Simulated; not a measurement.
LiIn$_{16}$O$_{24}$ (cell charge +1, with a compensating background) (cell with a defect)

Input

```
crystal:
  lattice:
    - [-5.5752353414, -3.2188636251, 4.9190313793]
    - [5.5752353414, -3.2188636251, 4.9190313793]
    - [0.0, 6.4377272503, 4.9190313793]
  atoms:
    - { symbol: In, position: [0.6449939044, 0.639407287, 0.6471183984] }
    - { symbol: In, position: [0.1310863314, 0.1297370167, 0.6316680819] }
    - { symbol: In, position: [0.1464187771, 0.6437551201, 0.1413395174] }
    - { symbol: In, position: [0.6408144992, 0.1450270518, 0.1456354972] }
    - { symbol: In, position: [0.8562916178, 0.8571393109, 0.8603969723] }
    - { symbol: In, position: [0.3339888998, 0.3351781259, 0.8351041378] }
    - { symbol: In, position: [0.359900282, 0.8549831707, 0.3589273732] }
    - { symbol: In, position: [0.8583324469, 0.3585870736, 0.3568954586] }
    - { symbol: In, position: [0.3557271262, 0.3586671734, 0.3550442596] }
    - { symbol: In, position: [0.8697694739, 0.8684421107, 0.3703584105] }
    - { symbol: In, position: [0.8543279926, 0.3544650913, 0.8606348986] }
    - { symbol: In, position: [0.3600995678, 0.8529772516, 0.8563634059] }
    - { symbol: In, position: [0.1445080256, 0.1411726353, 0.1414744435] }
    - { symbol: In, position: [0.6653610368, 0.6647881961, 0.1657690563] }
    - { symbol: In, position: [0.6409500546, 0.1431860922, 0.6430142661] }
    - { symbol: In, position: [0.1423840666, 0.6396893411, 0.6450807862] }
    - { symbol: O, position: [0.6000717591, 0.2552327877, 0.3997749859] }
    - { symbol: O, position: [0.1096283098, 0.7493319705, 0.3993787981] }
    - { symbol: O, position: [0.0934851678, 0.2345349686, 0.8945927633] }
    - { symbol: O, position: [0.600545021, 0.7365775265, 0.9133338004] }
    - { symbol: O, position: [0.2356716402, 0.3927696116, 0.5939819705] }
    - { symbol: O, position: [0.7506386148, 0.897524032, 0.6101494311] }
    - { symbol: O, position: [0.7398326533, 0.4068530867, 0.1034036971] }
    - { symbol: O, position: [0.2566444518, 0.8979345351, 0.1006768952] }
    - { symbol: O, position: [0.4080037748, 0.5981976674, 0.2399183793] }
    - { symbol: O, position: [0.8988091625, 0.1082766459, 0.2511771941] }
    - { symbol: O, position: [0.8991859099, 0.5987619722, 0.7571712496] }
    - { symbol: O, position: [0.3939914517, 0.0921183317, 0.7363045417] }
    - { symbol: O, position: [0.400698507, 0.7428731163, 0.6021622656] }
    - { symbol: O, position: [0.8912815356, 0.2488547044, 0.6025410592] }
    - { symbol: O, position: [0.9074245919, 0.7638545906, 0.1073411851] }
    - { symbol: O, position: [0.4022001912, 0.2572074965, 0.091613282] }
    - { symbol: O, position: [0.5929402041, 0.3997850522, 0.7640336914] }
    - { symbol: O, position: [0.1019929609, 0.889925051, 0.7507638404] }
    - { symbol: O, position: [0.1015900266, 0.3994091317, 0.2448085458] }
    - { symbol: O, position: [0.60680019, 0.9060226644, 0.2656495826] }
    - { symbol: O, position: [0.7650301785, 0.6055166575, 0.4079296353] }
    - { symbol: O, position: [0.2501788932, 0.1006951165, 0.391784298] }
    - { symbol: O, position: [0.2643784932, 0.5870310795, 0.9020838962] }
    - { symbol: O, position: [0.7442598752, 0.1003482561, 0.9012866927] }
    - { symbol: Li, position: [0.5011164601, 0.5001550349, 0.0009618962] }
  host:
    lattice:
      - [2.7876176707, 1.6094318126, 4.9190313793]
      - [-2.7876176707, 1.6094318126, 4.9190313793]
      - [0.0, -3.2188636251, 4.9190313793]
    atoms:
      - { symbol: In, position: [0.6427970986, 0.6427970986, 0.6427970986] }
      - { symbol: In, position: [0.8572029014, 0.8572029014, 0.8572029014] }
      - { symbol: In, position: [0.3572029014, 0.3572029014, 0.3572029014] }
      - { symbol: In, position: [0.1427970986, 0.1427970986, 0.1427970986] }
      - { symbol: O, position: [0.0465672019, 0.75, 0.4534327981] }
      - { symbol: O, position: [0.75, 0.4534327981, 0.0465672019] }
      - { symbol: O, position: [0.4534327981, 0.0465672019, 0.75] }
      - { symbol: O, position: [0.9534327981, 0.25, 0.5465672019] }
      - { symbol: O, position: [0.5465672019, 0.9534327981, 0.25] }
      - { symbol: O, position: [0.25, 0.5465672019, 0.9534327981] }
total_charge: 1
basis:
  ecutwfc: 420
  xc_grid: 2
kpoints:
  mp_grid: { grid: [2, 2, 2], shift: [0.5, 0.5, 0.5] }
hamiltonian:
  xc: pbe
scf:
  occupations: { method: gaussian, width: 0.02 }
output:
  forces: true
  stress: false
  eigenvalues: true
  charged_corrections:
    defect_position: [0.5, 0.47916667, 0.02083333]
    epsilon: [[12.9761, 0.0, 0.0], [0.0, 12.9761, 0.0], [0.0, 0.0, 16.5193]]
  write_density: true
  write_potential: true
  elf: true
  volumetric_format: npy
relax:
  adjacent_minimum: "off"
  f_tol: 0.03
  max_steps: 40
```

Launched as:

```sh
dft run input.yaml --threads 8 --pin off --max-ram 16384MiB --backend cpu --events-out ev --progress --plain --runs-dir out
```

The fields are those of the run's last geometry, not of the input's.

Level of theory: DFT PBE, scalar-relativistic, plane waves, PAW.

Core electrons are frozen (PAW), and the valence fields are smoothed inside the atomic spheres.

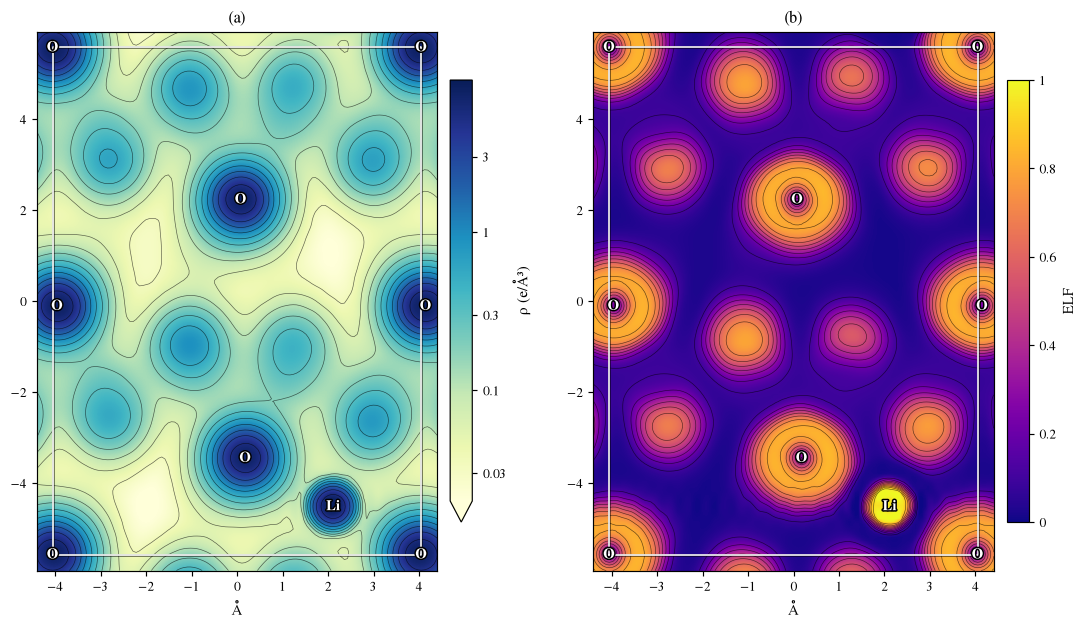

Figure 1. (a) valence charge density (pseudo); (b) electron localisation function on the (110) plane of the calculation cell.

Interpret the plot.

Atoms in the plane: O and Li.
Atoms just off the plane (O, 0.8 Å away) can leave unmarked features too.
Li–O (2.21 Å): ρ at the midpoint is about 0.23 e/Å³; the ELF peaks at about 0.85 in the valence shell of O, 0.6 Å from its nucleus, and falls to about 0 next to Li; a closed-shell, largely ionic contact.
Between the atoms the lowest density in this plane is 0.02 e/Å³.
The features right at Li lie inside the PAW spheres, where the map follows smoothed inner orbitals and isn't to be read closely.

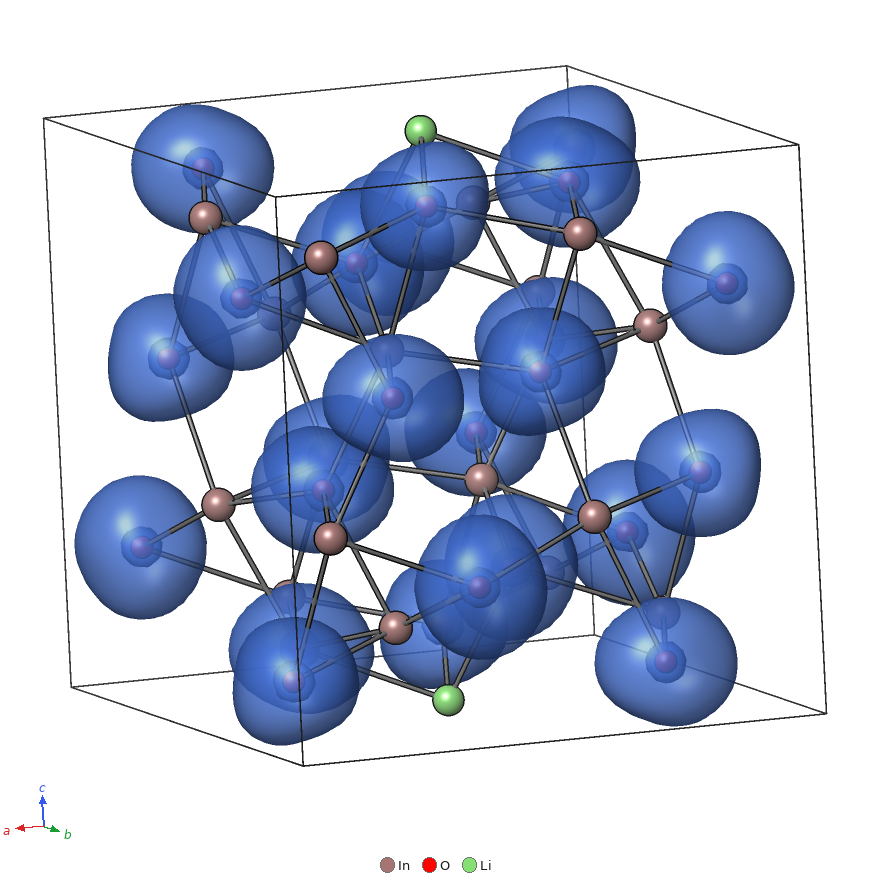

Figure 2. Isosurface of the ELF at 0.6 (blue), seen at an oblique angle. Core shells and regions of very low density are left out. Sticks mark near contacts.

Describe the localisation domains.

The surface consists of 24 regions wrapped around O (the valence shell of each), counted in one cell of 41 atoms. Any copies at cell faces, edges or corners count once.


In–O (2.14 Å): the ELF peaks at about 0.80 in the valence shell of O, 0.6 Å from its nucleus, and is about 0.15 at the midpoint (no localised pair shows between them). Li–O (2.20 Å): the ELF peaks at about 0.85 in the valence shell of O, 0.6 Å from its nucleus, and falls to about 0 next to Li (a largely ionic contact).

Does the calculation make it a metal, or give it a gap?

It is gapped, with a Kohn–Sham gap of 2.4 eV on the k-point mesh (the band edges may lie off the mesh, which would make the gap smaller).

Cost: the PBE relaxation behind this (41 atoms in its input) needed 62 s of wall time on 8 threads of Arm Neoverse V1, with a peak memory of 2.4 GiB. The machine was shared, so the time is rough. The program was a development build.
